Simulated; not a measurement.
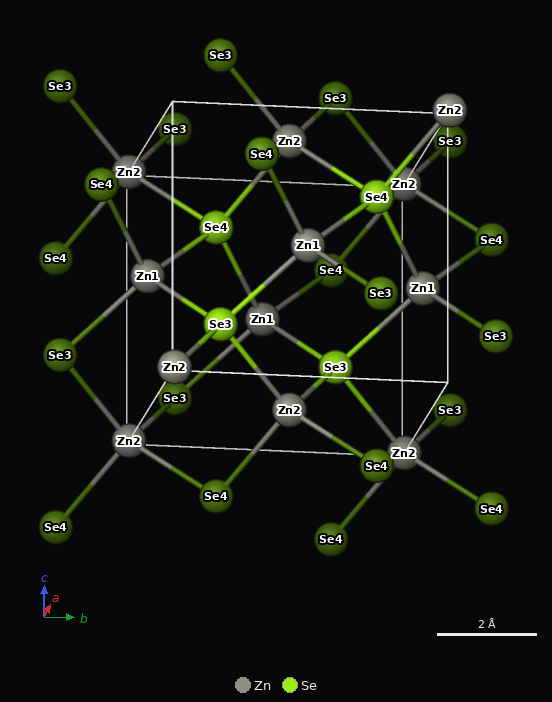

Fig. 1: The structure (ball-and-stick view of the cell 2 times as large as that of the calculation, set on its symmetry axes, seen at an oblique angle; neighbours outside the cell are drawn fainter; atoms are numbered from 1 in the order of the input). An atom can appear more than once, as a periodic image. Near neighbours in the periodic cell (some may lie outside the picture): Zn has 4 Se at 2.43 to 2.52 Å; Se has 4 Zn at 2.43 to 2.52 Å.

# Mending a single-point calculation on ZnSe

System: ZnSe (C222₁, 4 atoms in the cell).
Method of run 1: DFT, PBE, plane waves, PAW.

The structure derives from an entry of the Crystallography Open Database. Text and figures count atoms from 1; the logs count them from 0 in places.

### Input, run 1
```yaml
crystal:
  lattice:
    - [0.0, -2.8338, -2.8338]
    - [0.0, 2.8338, -2.8338]
    - [5.6676, 0.0, 0.0]
  atoms:
    - { symbol: Zn, position: [0.4536840991, 0.5463159009, 0.5] }
    - { symbol: Zn, position: [0.0463159009, -0.0463159009, 0.0] }
    - { symbol: Se, position: [-0.0336308291, 0.4663691709, 0.25] }
    - { symbol: Se, position: [0.5336308291, 0.0336308291, 0.75] }
basis:
  ecutwfc: 420
kpoints:
  mp_grid: { grid: [8, 8, 6] }
hamiltonian:
  xc: pbe
scf:
  occupations: { method: gaussian, width: 0.05 }
  mixing: { algorithm: broyden, beta: 1.5, ndim: 1, preconditioner: none }
  max_iter: 80
output:
  forces: true
  eigenvalues: true
  stress: true
```

Command:
```bash
dft run input.yaml --threads 2 --pin off --max-ram 5120MiB --backend cpu --events-out ev --progress --plain --runs-dir out
```

Hardware: 2 threads of Arm Neoverse N1, 24 GiB of memory available, shared host.

### Output (run 1)
```
Error: invalid value for `scf.mixing.beta`: must be finite and in (0, 1]; got 1.5
```

What should be changed in this input?

The input was spoiled on purpose: mixing far too strong (`scf.mixing`). Undamped mixing lets the charge slosh. The program refused the input: “invalid value for `scf.mixing.beta`: must be finite and in (0, 1]; got 1.5”

A run of the same system that converges differs from this input as follows (lines with − go, lines with + come):
```diff
-  mixing: { algorithm: broyden, beta: 1.5, ndim: 1, preconditioner: none }
-  max_iter: 80
```

### Output, shortened to warnings, some set-up lines, iterations and results (run 2)
```
Basis set: ecut = 420 eV, 1787 PW (Γ), exchange–correlation on 54×54×80 points (8 copies of the dense FFT grid, shifted against one another)
Symmetry: 4 space group operations
k-points: 84 of 384 (time reversal used)
Initial density: superposition of atomic densities (neutral atoms: chi_scale 0, normalization atom), corrected by the library's trained network
[...]
SCF iter   1: F=—  HF=-17578.936152 eV  |F-HF|=—  |Δ(HF+E_count)|=         —  Δρ=8.66e-4  dr2=8.40e-4  ethr=1.77e-3  ⟨swp⟩=6.0  Hψ=12164  notcnv=0
SCF iter   2: F=—  HF=-17578.935999 eV  |F-HF|=—  |Δ(HF+E_count)|=   1.52e-4  Δρ=5.72e-4  dr2=4.20e-4  ethr=1.50e-6  ⟨swp⟩=2.0  Hψ=5880  notcnv=0
SCF iter   3: F=—  HF=-17578.936107 eV  |F-HF|=—  |Δ(HF+E_count)|=   1.07e-4  Δρ=3.64e-4  dr2=8.81e-5  ethr=7.50e-7  ⟨swp⟩=2.0  Hψ=5048  notcnv=0
SCF iter   4: F=—  HF=-17578.935994 eV  |F-HF|=—  |Δ(HF+E_count)|=   1.13e-4  Δρ=1.28e-4  dr2=1.62e-5  ethr=1.57e-7  ⟨swp⟩=2.0  Hψ=5048  notcnv=0
SCF iter   5: F=—  HF=-17578.935980 eV  |F-HF|=—  |Δ(HF+E_count)|=   1.38e-5  Δρ=8.98e-5  dr2=5.82e-6  ethr=2.90e-8  ⟨swp⟩=2.0  Hψ=5048  notcnv=0
SCF iter   6: F=—  HF=-17578.935979 eV  |F-HF|=—  |Δ(HF+E_count)|=   1.65e-6  Δρ=2.59e-5  dr2=1.10e-6  ethr=1.04e-8  ⟨swp⟩=2.0  Hψ=4040  notcnv=0
SCF iter   7: F=-17578.935980 eV  HF=-17578.935979 eV  |F-HF|=9.66e-8  |Δ(HF+E_count)|=   8.67e-7  Δρ=7.33e-6  dr2=5.54e-8  ethr=1.79e-10  ⟨swp⟩=5.9  Hψ=13387  notcnv=0
SCF 1 converged in 7 iterations: F = -17578.935980 eV  dr2 = 5.54e-8
SCF converged after 7 iterations
Free energy (F): -17578.935980 eV
Harris-Foulkes:  -17578.935979 eV  (|F-HF|=9.66e-8)
Internal energy: -17578.935980 eV  (E = F + TS)
E sigma→0 (E₀):  -17578.935980 eV
Fermi energy:    7.407084 eV
--- Per-component energies (eV) ---
  E_band       = -761.616233
  E_kinetic    = 499.524463
  E_local      = -8733.373592  (includes V_loc(G=0)·N_el)
  E_nonlocal   = 37.018554
  E_hartree    = 4046.040678
  E_xc         = -482.604556
  E_vxc        = -300.035753  (∫ρ·V_xc dr)
  E_paw        = -7478.991624  (= ΣΔE_a)
  E_vpaw       = -356.828086  (= ΣTr[D̂ρ^β])
  E_aug_tail   = -0.001871  (compensation charges beyond the density's cutoff)
  E_ewald      = -5466.548032
  E_smearing   = -0.000000  (= −TS)
  E_closure    = -0.000000  (closes the sum)
  Σ components = -17578.935980   (vs F -17578.935980, Δ=0.00e0)
--- Forces (eV/Å), atoms counted from 1 ---
  atom   1  Zn     0.00000000    -0.24553993     0.00000000
  atom   2  Zn     0.00000000     0.24553993     0.00000000
  atom   3  Se     0.00000000     0.00000000    -0.28978234
  atom   4  Se     0.00000000     0.00000000     0.28978234
  max |Σ_I F_I| component: 2.78e-17 eV/Å
--- Stress (GPa, compression-positive) ---
        1.536341       0.000000       0.000000
        0.000000       1.354243       0.000000
        0.000000       0.000000       1.138864
  P = ⅓ Tr σ = 1.3431 GPa (13.431 kbar)
```

### The two runs side by side

```csv
quantity,run 1,run 2
outcome,refused,converged
free energy per atom (eV),–,−4394.7340
gap on the mesh (eV),–,1.20
pressure (GPa),–,1.34
volume per atom (Å³),–,22.76
largest force (eV/Å),–,0.290
SCF iterations,–,7
irreducible k-points,–,84
plane waves at Γ,–,1787
```
